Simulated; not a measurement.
# SnP: a line through an energy map

One line of a two-coordinate grid on SnP (I4mm, No. 107; 2 atoms in the cell): lattice constant c is varied, at lattice constant a (and b) = 3.764 Å.

Method: DFT PBEsol, scalar-relativistic, plane waves, PAW.

3 further runs of the same task are left out: 3 set aside as unsound or not needed.

**1. Starting point**

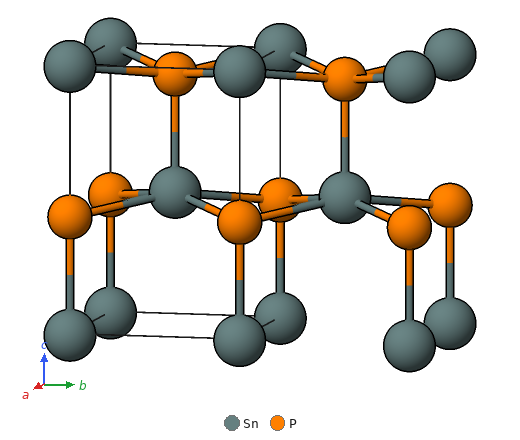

The starting structure, seen slightly off an axis (tin teal, phosphorus orange). 1×2×1 cells are drawn. Atoms on the faces are drawn again on the opposite ones. The cell drawn here is the conventional one.

As a file:

```cif
data_structure
_symmetry_space_group_name_H-M 'I4mm'
_symmetry_Int_Tables_number 107
_cell_length_a 3.8210
_cell_length_b 3.8210
_cell_length_c 5.9377
_cell_angle_alpha 90.000
_cell_angle_beta 90.000
_cell_angle_gamma 90.000
_cell_volume 86.69
loop_
_atom_site_label
_atom_site_type_symbol
_atom_site_symmetry_multiplicity
_atom_site_Wyckoff_symbol
_atom_site_fract_x
_atom_site_fract_y
_atom_site_fract_z
_atom_site_occupancy
Sn1 Sn 2 a 0.50000 0.50000 0.49417 1
P1 P 2 a 0.00000 0.00000 0.43383 1
```

It is the result of an earlier relaxation at this level (volume 21.67 Å³/atom; gap on the mesh: none (metal)).

**2. What is varied**

The energy is mapped over the lattice constants a and c of the conventional cell.

The axes are (1) lattice constant a (and b): 5 values from 3.706 to 3.936 Å; (2) lattice constant c: 5 values from 5.641 to 6.234 Å.

Nothing else is relaxed (fractional coordinates fixed). Energies count from the relaxed crystal. Points are written as (first, second).

**3. The run at (3.764 Å, 5.641 Å)**

Contents of input.yaml:

```yaml
crystal:
  lattice:
    - [-1.88185, 1.88185, 2.8204]
    - [1.88185, -1.88185, 2.8204]
    - [1.88185, 1.88185, -2.8204]
  atoms:
    - { symbol: Sn, position: [0.9941720231, 0.9941720231, 0.0] }
    - { symbol: P, position: [0.4338279769, 0.4338279769, 0.0] }
basis:
  ecutwfc: 420
kpoints:
  mp_grid: { grid: [16, 16, 16] }
hamiltonian:
  xc: pbesol
scf:
  occupations: { method: gaussian, width: 0.15 }
output:
  forces: true
  stress: true
  eigenvalues: true
```

On the command line:

```console
$ dft run input.yaml --threads 1 --pin off --max-ram 2048MiB --backend cpu --events-out ev --progress --plain --runs-dir out
```

Log:

```text
Warning: RAYON_NUM_THREADS=1 ignored (pool sized by the plan → 1); use --threads N
Engine: dft, aarch64-unknown-linux-gnu
Pseudopotentials: kind: paw
Pseudopotential: Sn, paw, valence charge 14, recommended cutoff 420 eV (normal), Sn.paw
Pseudopotential: P, paw, valence charge 5, recommended cutoff 420 eV (normal), P.paw
Functional definition: PBEsol
  exchange = pbesol_x
  correlation = pbesol_c
Crystal: 2 atoms, lattice volume = 39.952 Å³
Basis set: ecut = 420 eV, 781 PW (Γ), exchange–correlation on 54×54×54 points (8 copies of the dense FFT grid, shifted against one another)
Bands: 14, of which v1, the nominal top of the filled ones, is band 10 counted from 1 (9 counted from 0)
Symmetry: 8 space group operations
Space group: I4mm (ITA 107), of the structure as read, at distance tolerance 3.4e-5 Å
k-points: 349 of 4096 (time reversal used)
Non-local potential: Sn, projectors of the file, l = 0: 2, l = 1: 2, l = 2: 2, l = 3: 2
Non-local potential: P, projectors of the file, l = 0: 2, l = 1: 2, l = 2: 2
PAW form: soft (Blöchl's): semilocal exchange-correlation on the pseudo side does not see the compensation charge
PAW frozen core: Sn, regenerated for the run's functional, and the local potential with it (the file was generated under x = pbe(κ = 0.804, μ = 0.2195149727645171), c = pbe(β = 0.06672455060314922))
PAW frozen core: P, regenerated for the run's functional, and the local potential with it (the file was generated under x = pbe(κ = 0.804, μ = 0.2195149727645171), c = pbe(β = 0.06672455060314922))
PAW one-centre angular grid: Sn, 590 points (default); XC on 64 Gauss nodes
PAW one-centre angular grid: P, 110 points (default); XC on 64 Gauss nodes
Initial density: superposition of atomic densities (neutral atoms: chi_scale 0, normalization atom), corrected by the library's trained network
Initial wavefunctions: pseudopotential atomic-orbital guess
Functional: x = pbesol(κ = 0.804, μ = 0.12345679012345678), c = pbesol(β = 0.046)
SCF iter   1: F=—  HF=-6689.847415 eV  |F-HF|=—  |Δ(HF+E_count)|=         —  Δρ=4.22e-3  dr2=1.03e-2  ethr=1.77e-3  ⟨swp⟩=5.8  Hψ=29895  notcnv=0
preconditioner: auto → Kerker (q_TF=auto, 2.410 Å⁻¹)  [metal: Δε(μ)=0.013 eV  Ē_g=18.730 eV  σ=0.150 eV  W_gap=0.05  n_scr=14 (ndim 8)  ℏωp=25.6 eV  f_vac=0.000  D(μ)=0.58/eV (n_scr^D=0)]
SCF iter   2: F=—  HF=-6689.843904 eV  |F-HF|=—  |Δ(HF+E_count)|=   3.51e-3  Δρ=2.53e-3  dr2=3.42e-3  ethr=5.42e-5  ⟨swp⟩=1.9  Hψ=8219  notcnv=0
SCF iter   3: F=—  HF=-6689.842904 eV  |F-HF|=—  |Δ(HF+E_count)|=   1.00e-3  Δρ=8.09e-4  dr2=1.50e-4  ethr=1.80e-5  ⟨swp⟩=2.0  Hψ=8152  notcnv=0
SCF iter   4: F=—  HF=-6689.842818 eV  |F-HF|=—  |Δ(HF+E_count)|=   8.64e-5  Δρ=3.34e-4  dr2=2.81e-5  ethr=7.89e-7  ⟨swp⟩=2.0  Hψ=7847  notcnv=0
SCF iter   5: F=—  HF=-6689.842815 eV  |F-HF|=—  |Δ(HF+E_count)|=   2.50e-6  Δρ=7.49e-5  dr2=2.27e-6  ethr=1.48e-7  ⟨swp⟩=2.0  Hψ=7673  notcnv=0
SCF iter   6: F=—  HF=-6689.842815 eV  |F-HF|=—  |Δ(HF+E_count)|=   8.13e-8  Δρ=2.44e-5  dr2=2.46e-7  ethr=1.19e-8  ⟨swp⟩=2.9  Hψ=8278  notcnv=0
SCF iter   7: F=-6689.842815 eV  HF=-6689.842815 eV  |F-HF|=1.40e-8  |Δ(HF+E_count)|=   4.24e-8  Δρ=6.52e-6  dr2=1.55e-8  ethr=5.26e-10  ⟨swp⟩=7.8  Hψ=25384  notcnv=0
SCF 1 converged in 7 iterations: F = -6689.842815 eV  dr2 = 1.55e-8
SCF converged after 7 iterations
Free energy (F): -6689.842815 eV
Harris-Foulkes:  -6689.842815 eV  (|F-HF|=1.40e-8)
Internal energy: -6689.836344 eV  (E = F + TS)
E sigma→0 (E₀):  -6689.839580 eV
Entropy (-TS):   -0.006471 eV (-3.235 meV/atom)
Fermi energy:    11.345012 eV
--- Per-component energies (eV) ---
  E_band       = -52.052687
  E_kinetic    = 260.309895
  E_local      = -910.196787  (includes V_loc(G=0)·N_el)
  E_nonlocal   = 4.365850
  E_hartree    = 558.623351
  E_xc         = -441.562403
  E_vxc        = -159.450958  (∫ρ·V_xc dr)
  E_paw        = -4620.591854  (= ΣΔE_a)
  E_vpaw       = -364.332660  (= ΣTr[D̂ρ^β])
  E_aug_tail   = 0.000002  (compensation charges beyond the density's cutoff)
  E_ewald      = -1541.115334
  E_core_change = 0.330936  (= ΣΔE_core)
  E_smearing   = -0.006471  (= −TS)
  E_closure    = 0.000000  (closes the sum)
  Σ components = -6689.842815   (vs F -6689.842815, Δ=0.00e0)
--- Forces (eV/Å), atoms counted from 1 ---
  atom   1  Sn    -0.00000000    -0.00000000    -0.68965712
  atom   2  P      0.00000000     0.00000000     0.68964804
  max |Σ_I F_I| component: 9.07e-6 eV/Å
--- Stress (GPa, compression-positive) ---
        5.127083       0.000000      -0.000000
        0.000000       5.127083      -0.000000
       -0.000000      -0.000000      12.522029
  P = ⅓ Tr σ = 7.5921 GPa (75.921 kbar)
--- Band table (eV; the first three rows and the last of 349) ---
  k-point 0: bands = ["-10.2537", "-10.2333", "-10.2322", "-10.2125", "-10.2125", "-2.6139", "9.8161", "9.8161", "10.0559", "10.1624", "16.1016", "16.1016", "16.4550", "16.6160"]
  k-point 1: bands = ["-10.2532", "-10.2340", "-10.2305", "-10.2135", "-10.2105", "-2.5377", "8.8244", "9.6685", "9.9103", "11.2859", "15.7441", "15.8081", "16.7138", "16.8102"]
  k-point 2: bands = ["-10.2533", "-10.2379", "-10.2227", "-10.2164", "-10.2048", "-2.3092", "7.8342", "9.2850", "9.5218", "12.5683", "14.7729", "15.2335", "16.4385", "17.1780"]
  k-point 348: bands = ["-10.3261", "-10.2552", "-10.2120", "-10.1562", "-10.1562", "0.5398", "3.7798", "7.4414", "7.6548", "7.6548", "13.6492", "19.9278", "19.9278", "20.5022"]
```

Wall time 17 s (1 thread of Arm Neoverse V2, shared host); peak memory 0.49 GiB.

Energy on the map's scale: 46.8 meV/atom.

**4. Grid point (3.764 Å, 5.789 Å)**

input.yaml: that of step 3 with these lines changed.

```diff
@@ -2,5 +2,5 @@
   lattice:
-    - [-1.88185, 1.88185, 2.8204]
-    - [1.88185, -1.88185, 2.8204]
-    - [1.88185, 1.88185, -2.8204]
+    - [-1.88185, 1.88185, 2.8946]
+    - [1.88185, -1.88185, 2.8946]
+    - [1.88185, 1.88185, -2.8946]
   atoms:
```

On the command line:

```console
$ dft run input.yaml --threads 1 --pin off --max-ram 2048MiB --backend cpu --events-out ev --progress --plain --runs-dir out
```

Log:

```text
Warning: RAYON_NUM_THREADS=1 ignored (pool sized by the plan → 1); use --threads N
[... 7 set-up lines as earlier in the session ...]
Crystal: 2 atoms, lattice volume = 41.003 Å³
Basis set: ecut = 420 eV, 797 PW (Γ), exchange–correlation on 54×54×54 points (8 copies of the dense FFT grid, shifted against one another)
Bands: 14, of which v1, the nominal top of the filled ones, is band 10 counted from 1 (9 counted from 0)
[... 2 set-up lines as earlier in the session ...]
k-points: 349 of 4096 (time reversal used)
[... 10 set-up lines as earlier in the session ...]
SCF iter   1: F=—  HF=-6689.906786 eV  |F-HF|=—  |Δ(HF+E_count)|=         —  Δρ=4.33e-3  dr2=1.16e-2  ethr=1.77e-3  ⟨swp⟩=5.8  Hψ=29640  notcnv=0
preconditioner: auto → Kerker (q_TF=auto, 2.400 Å⁻¹)  [metal: Δε(μ)=0.024 eV  Ē_g=18.615 eV  σ=0.150 eV  W_gap=0.09  n_scr=14 (ndim 8)  ℏωp=25.3 eV  f_vac=0.000  D(μ)=0.54/eV (n_scr^D=0)]
SCF iter   2: F=—  HF=-6689.902850 eV  |F-HF|=—  |Δ(HF+E_count)|=   3.94e-3  Δρ=2.54e-3  dr2=3.73e-3  ethr=6.13e-5  ⟨swp⟩=1.9  Hψ=8219  notcnv=0
SCF iter   3: F=—  HF=-6689.901740 eV  |F-HF|=—  |Δ(HF+E_count)|=   1.11e-3  Δρ=7.73e-4  dr2=1.42e-4  ethr=1.96e-5  ⟨swp⟩=2.0  Hψ=8061  notcnv=0
SCF iter   4: F=—  HF=-6689.901661 eV  |F-HF|=—  |Δ(HF+E_count)|=   7.87e-5  Δρ=3.22e-4  dr2=2.80e-5  ethr=7.45e-7  ⟨swp⟩=2.1  Hψ=7724  notcnv=0
SCF iter   5: F=—  HF=-6689.901660 eV  |F-HF|=—  |Δ(HF+E_count)|=   1.04e-6  Δρ=8.46e-5  dr2=2.81e-6  ethr=1.47e-7  ⟨swp⟩=2.0  Hψ=7760  notcnv=0
SCF iter   6: F=—  HF=-6689.901660 eV  |F-HF|=—  |Δ(HF+E_count)|=   4.48e-7  Δρ=2.50e-5  dr2=2.72e-7  ethr=1.48e-8  ⟨swp⟩=2.1  Hψ=8147  notcnv=0
SCF iter   7: F=-6689.901659 eV  HF=-6689.901660 eV  |F-HF|=1.15e-8  |Δ(HF+E_count)|=   4.89e-8  Δρ=5.81e-6  dr2=1.33e-8  ethr=5.26e-10  ⟨swp⟩=8.0  Hψ=25784  notcnv=0
SCF 1 converged in 7 iterations: F = -6689.901659 eV  dr2 = 1.33e-8
SCF converged after 7 iterations
Free energy (F): -6689.901659 eV
Harris-Foulkes:  -6689.901660 eV  (|F-HF|=1.15e-8)
Internal energy: -6689.895552 eV  (E = F + TS)
E sigma→0 (E₀):  -6689.898606 eV
Entropy (-TS):   -0.006108 eV (-3.054 meV/atom)
Fermi energy:    10.961502 eV
--- Per-component energies (eV) ---
  E_band       = -58.828430
  E_kinetic    = 259.302716
  E_local      = -930.570958  (includes V_loc(G=0)·N_el)
  E_nonlocal   = 4.202217
  E_hartree    = 565.625900
  E_xc         = -441.151845
  E_vxc        = -158.906218  (∫ρ·V_xc dr)
  E_paw        = -4620.432660  (= ΣΔE_a)
  E_vpaw       = -364.112904  (= ΣTr[D̂ρ^β])
  E_aug_tail   = 0.000002  (compensation charges beyond the density's cutoff)
  E_ewald      = -1527.201860
  E_core_change = 0.330936  (= ΣΔE_core)
  E_smearing   = -0.006108  (= −TS)
  E_closure    = -0.000000  (closes the sum)
  Σ components = -6689.901659   (vs F -6689.901659, Δ=0.00e0)
--- Forces (eV/Å), atoms counted from 1 ---
  atom   1  Sn    -0.00000000    -0.00000000    -0.25896184
  atom   2  P      0.00000000     0.00000000     0.25895459
  max |Σ_I F_I| component: 7.25e-6 eV/Å
--- Stress (GPa, compression-positive) ---
        4.457350      -0.000000       0.000000
       -0.000000       4.457350      -0.000000
        0.000000      -0.000000       5.689903
  P = ⅓ Tr σ = 4.8682 GPa (48.682 kbar)
--- Band table (eV; the first three rows and the last of 349) ---
  k-point 0: bands = ["-10.6316", "-10.6195", "-10.6141", "-10.5937", "-10.5937", "-2.8061", "9.3511", "9.3511", "9.5657", "9.8339", "15.4371", "15.8100", "15.8100", "16.1128"]
  k-point 1: bands = ["-10.6307", "-10.6166", "-10.6160", "-10.5947", "-10.5921", "-2.7303", "8.3014", "9.2004", "9.6912", "10.7516", "15.1597", "15.5014", "15.9972", "16.3324"]
  k-point 2: bands = ["-10.6301", "-10.6199", "-10.6085", "-10.5975", "-10.5876", "-2.5029", "7.3081", "8.8100", "9.3135", "12.0604", "14.4411", "14.9187", "15.5511", "16.7482"]
  k-point 348: bands = ["-10.6911", "-10.6374", "-10.5980", "-10.5461", "-10.5461", "0.0212", "3.5722", "7.2338", "7.4223", "7.4223", "13.3906", "19.4055", "19.4055", "19.6584"]
```

Wall time 17 s (1 thread of Arm Neoverse V2, shared host); peak memory 0.5 GiB.

On the map this point reads 17.3 meV/atom.

**5. The run at (3.764 Å, 5.938 Å)**

input.yaml: that of step 4 with these lines changed.

```diff
@@ -2,5 +2,5 @@
   lattice:
-    - [-1.88185, 1.88185, 2.8946]
-    - [1.88185, -1.88185, 2.8946]
-    - [1.88185, 1.88185, -2.8946]
+    - [-1.88185, 1.88185, 2.9688320412]
+    - [1.88185, -1.88185, 2.9688320412]
+    - [1.88185, 1.88185, -2.9688320412]
   atoms:
@@ -20 +20,5 @@
   eigenvalues: true
+  write_density: true
+  write_potential: true
+  elf: true
+  volumetric_format: npy
```

On the command line:

```console
$ dft run input.yaml --threads 1 --pin off --max-ram 2048MiB --backend cpu --events-out ev --progress --plain --runs-dir out
```

Log:

```text
Warning: RAYON_NUM_THREADS=1 ignored (pool sized by the plan → 1); use --threads N
[... 7 set-up lines as earlier in the session ...]
Crystal: 2 atoms, lattice volume = 42.055 Å³
Basis set: ecut = 420 eV, 813 PW (Γ), exchange–correlation on 54×54×54 points (8 copies of the dense FFT grid, shifted against one another)
Bands: 14, of which v1, the nominal top of the filled ones, is band 10 counted from 1 (9 counted from 0)
[... 1 set-up line as earlier in the session ...]
Space group: I4mm (ITA 107), of the structure as read, at distance tolerance 3.5e-5 Å
k-points: 349 of 4096 (time reversal used)
[... 10 set-up lines as earlier in the session ...]
SCF iter   1: F=—  HF=-6689.926403 eV  |F-HF|=—  |Δ(HF+E_count)|=         —  Δρ=4.39e-3  dr2=1.28e-2  ethr=1.77e-3  ⟨swp⟩=5.8  Hψ=29585  notcnv=0
preconditioner: auto → Kerker (q_TF=auto, 2.390 Å⁻¹)  [metal: Δε(μ)=0.017 eV  Ē_g=18.511 eV  σ=0.150 eV  W_gap=0.06  n_scr=14 (ndim 8)  ℏωp=25.0 eV  f_vac=0.000  D(μ)=0.52/eV (n_scr^D=0)]
SCF iter   2: F=—  HF=-6689.922195 eV  |F-HF|=—  |Δ(HF+E_count)|=   4.21e-3  Δρ=2.55e-3  dr2=3.96e-3  ethr=6.74e-5  ⟨swp⟩=1.9  Hψ=8192  notcnv=0
SCF iter   3: F=—  HF=-6689.921016 eV  |F-HF|=—  |Δ(HF+E_count)|=   1.18e-3  Δρ=7.69e-4  dr2=1.45e-4  ethr=2.09e-5  ⟨swp⟩=2.0  Hψ=7977  notcnv=0
SCF iter   4: F=—  HF=-6689.920937 eV  |F-HF|=—  |Δ(HF+E_count)|=   7.94e-5  Δρ=3.30e-4  dr2=3.06e-5  ethr=7.64e-7  ⟨swp⟩=2.1  Hψ=7655  notcnv=0
SCF iter   5: F=—  HF=-6689.920937 eV  |F-HF|=—  |Δ(HF+E_count)|=   3.96e-7  Δρ=1.02e-4  dr2=3.85e-6  ethr=1.61e-7  ⟨swp⟩=2.0  Hψ=7915  notcnv=0
SCF iter   6: F=—  HF=-6689.920935 eV  |F-HF|=—  |Δ(HF+E_count)|=   1.16e-6  Δρ=2.68e-5  dr2=3.27e-7  ethr=2.02e-8  ⟨swp⟩=2.2  Hψ=8075  notcnv=0
SCF iter   7: F=-6689.920935 eV  HF=-6689.920935 eV  |F-HF|=9.88e-9  |Δ(HF+E_count)|=   6.16e-8  Δρ=5.29e-6  dr2=1.19e-8  ethr=5.26e-10  ⟨swp⟩=12.5  Hψ=38041  notcnv=0
SCF 1 converged in 7 iterations: F = -6689.920935 eV  dr2 = 1.19e-8
SCF converged after 7 iterations
Free energy (F): -6689.920935 eV
Harris-Foulkes:  -6689.920935 eV  (|F-HF|=9.88e-9)
Internal energy: -6689.915030 eV  (E = F + TS)
E sigma→0 (E₀):  -6689.917983 eV
Entropy (-TS):   -0.005906 eV (-2.953 meV/atom)
Fermi energy:    10.601289 eV
--- Per-component energies (eV) ---
  E_band       = -65.355200
  E_kinetic    = 258.430522
  E_local      = -951.231002  (includes V_loc(G=0)·N_el)
  E_nonlocal   = 4.071564
  E_hartree    = 572.831828
  E_xc         = -440.795263
  E_vxc        = -158.427826  (∫ρ·V_xc dr)
  E_paw        = -4620.262241  (= ΣΔE_a)
  E_vpaw       = -363.866798  (= ΣTr[D̂ρ^β])
  E_aug_tail   = 0.000002  (compensation charges beyond the density's cutoff)
  E_ewald      = -1513.291376
  E_core_change = 0.330936  (= ΣΔE_core)
  E_smearing   = -0.005906  (= −TS)
  E_closure    = 0.000000  (closes the sum)
  Σ components = -6689.920935   (vs F -6689.920935, Δ=0.00e0)
--- Forces (eV/Å), atoms counted from 1 ---
  atom   1  Sn    -0.00000000     0.00000000     0.05698136
  atom   2  P      0.00000000     0.00000000    -0.05698713
  max |Σ_I F_I| component: 5.76e-6 eV/Å
--- Stress (GPa, compression-positive) ---
        3.953485       0.000000      -0.000000
        0.000000       3.953485       0.000000
       -0.000000       0.000000       0.440024
  P = ⅓ Tr σ = 2.7823 GPa (27.823 kbar)
--- Band table (eV; the first three rows and the last of 349) ---
  k-point 0: bands = ["-11.0008", "-10.9908", "-10.9819", "-10.9635", "-10.9635", "-2.9957", "8.9129", "8.9129", "9.0102", "9.6031", "14.5087", "15.5365", "15.5365", "15.6384"]
  k-point 1: bands = ["-10.9997", "-10.9878", "-10.9838", "-10.9645", "-10.9623", "-2.9202", "7.8080", "8.7594", "9.4693", "10.2508", "14.3864", "15.2100", "15.5661", "15.8832"]
  k-point 2: bands = ["-10.9977", "-10.9886", "-10.9795", "-10.9671", "-10.9588", "-2.6937", "6.8134", "8.3629", "9.1076", "11.5733", "14.0545", "14.6235", "14.7790", "16.3344"]
  k-point 348: bands = ["-11.0493", "-11.0054", "-10.9691", "-10.9235", "-10.9235", "-0.4665", "3.3805", "7.0307", "7.1943", "7.1943", "13.1426", "18.8394", "18.9151", "18.9151"]
```

Run time: 24 s. Hardware: 1 thread of Arm Neoverse V2, shared host; peak memory 0.49 GiB.

The maps below are laid out on this run's own conventional cell (a, b, c = 3.764, 3.764, 5.938 Å).

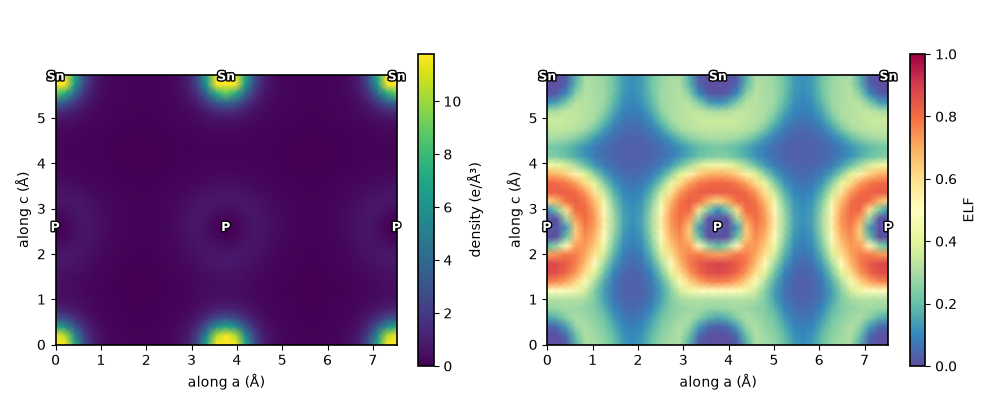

Density (left) and ELF (right) in a lattice plane of the grid's cell (edges 3.76 and 5.94 Å, at 0.000 of the third edge), which holds Sn and P. Only atoms in the plane are labelled; the density scale stops at 11.78 e/Å³. Both are smooth fields of the valence electrons: close to the nuclei they are not physical.

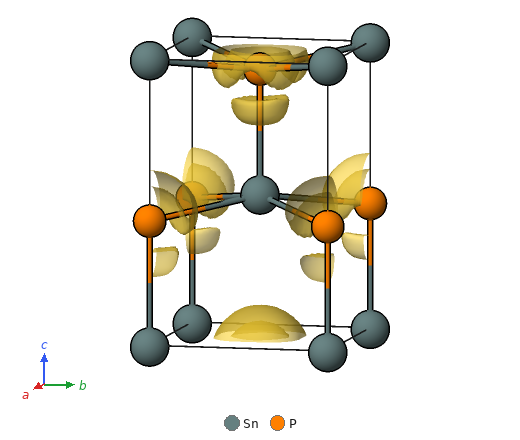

Surface of ELF = 0.79, drawn in one cell.

The highest ELF values outside the cores: 0.89 in the shell around P, 0.8 Å from P; 0.85 on the P–Sn line, 0.9 Å from P.

On the map this point reads 7.7 meV/atom.

(Part 1 of 2 ends here.)
